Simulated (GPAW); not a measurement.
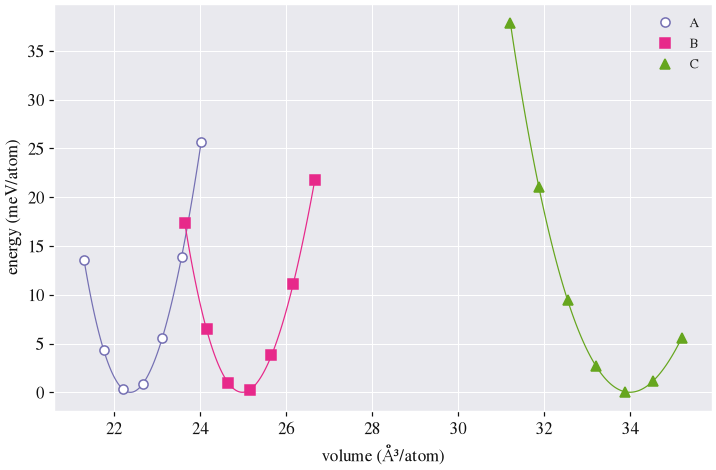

Plotted: energy against volume, with one curve for each compound, for AlAs, HgTe and InP (all in space group F-43m (No. 216)). The labels are replaced by letters.

Computed with GPAW 26.7.0: PAW DFT in plane waves, on a grid or in atomic orbitals, no spin polarisation; energies at scaled volumes of the given cell, shape and fractions fixed, counted from the fit's minimum, third-order Birch-Murnaghan fit. Level: BP86 with D4.

```
       setting                                                value
   occupations                                          Fermi–Dirac
smearing width                                              0.05 eV
    potentials  PAW data sets made by gpaw setup for the functional
   wave cutoff                                               600 eV
```

> Which letter stands for which compound?

A: AlAs; B: InP; C: HgTe.

Limits of the calculation: spin-orbit coupling left out, heavy elements (HgTe).

Run times: 3 timed runs behind this (BP86+D4 equation of state; inputs of 2 atoms) took 73 s to 1.9 min of wall time each, on one thread of Arm Neoverse V1. The hosts were shared with other jobs, which can slow a run.
